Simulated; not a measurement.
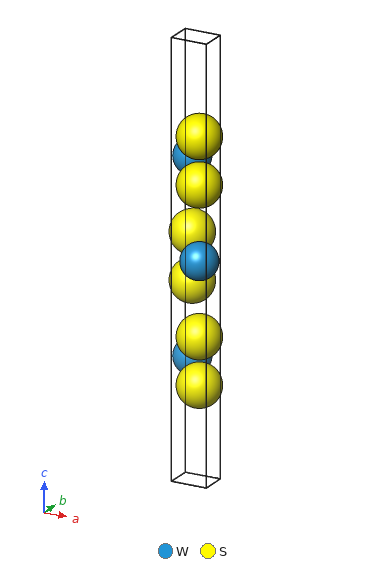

The figure gives a space-filling picture of the atoms, viewed slightly off an axis. The simulation cell is drawn as a box.

The formula is WS2. With Z = 3, the cell contains 3 W, 6 S. About every W there are six S in a trigonal prismatic arrangement. Each S atom is coordinated by three W in a trigonal pyramidal arrangement. Not all metal-metal contacts are counted.

The structure was taken from a structure listed in the Materials Project. Earlier steps of the study may have refined or changed the cell and positions. It was run through an electronic-structure code as a DFT input.

Cost: a run of the r2SCAN single point behind this took 10 s of wall time on 2 threads of Intel Xeon Platinum 8488C (Sapphire Rapids). Shared host; development build.
